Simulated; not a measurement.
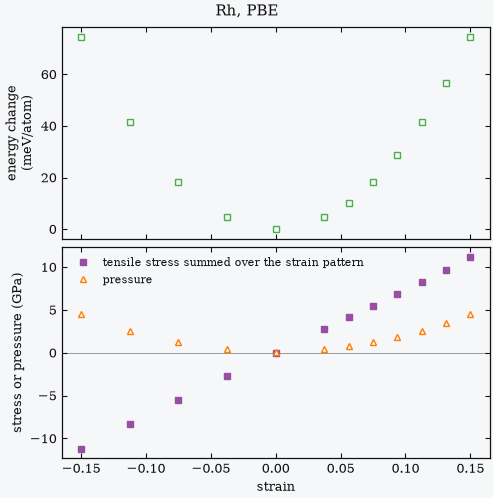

The plot gives the computed energy change, tensile stress summed over the strain pattern and pressure against strain for Rh, space group P6_3/mmc (No. 194).

Cell as given: a = 2.725 Å, b = 2.725 Å, c = 4.385 Å, α = 90.00°, β = 90.00°, γ = 120.00°; 2 atoms.

Method: homogeneous strain of a crystal along one Voigt pattern with engineering shear, fractional coordinates fixed, by plane-wave density functional theory with PAW datasets, free energies less that of the undisturbed cell, pressure positive in compression; scalar-relativistic. Level: PBE, no spin polarisation.

wave cutoff 420 eV; k mesh 24×24×14; occupations Gaussian; smearing width 0.15 eV; k shift (0, 0, 0) (mesh steps); start relaxed; strain pattern (0, 0, 0, 0, 1, 0) (xx yy zz yz xz xy with engineering shear).

The points at strain −0.1125, −0.0375, 0.075 and 0.15 follow from computed ones by symmetry.

Tabulate the plotted points.

```
 strain  energy change (meV/atom)  tensile stress summed over the strain pattern (GPa)  pressure (GPa)
-0.1500                     74.47                                                -11.2           4.468
-0.1125                     41.32                                                 -8.3           2.555
-0.0750                     18.25                                                 -5.5           1.207
-0.0375                      4.55                                                 -2.8           0.401
 0.0000                      0.00                                                  0.0           0.133
 0.0375                      4.55                                                  2.8           0.401
 0.0562                     10.23                                                  4.1           0.735
 0.0750                     18.25                                                  5.5           1.207
 0.0937                     28.56                                                  6.9           1.810
 0.1125                     41.32                                                  8.3           2.555
 0.1312                     56.52                                                  9.7           3.436
 0.1500                     74.47                                                 11.2           4.468
```

Time and hardware: 8 of the runs behind this (PBE single point; inputs of 2 atoms) took 12 to 43 s of wall time each (median 31 s), on one thread of Intel Xeon Gold 6455B (Sapphire Rapids). Launch command: `dft run input.yaml --threads 1 --pin off --max-ram 2560MiB --backend cpu --events-out ev --progress --plain --runs-dir out`. The hosts were shared, so the times are rough. The program was a development build.
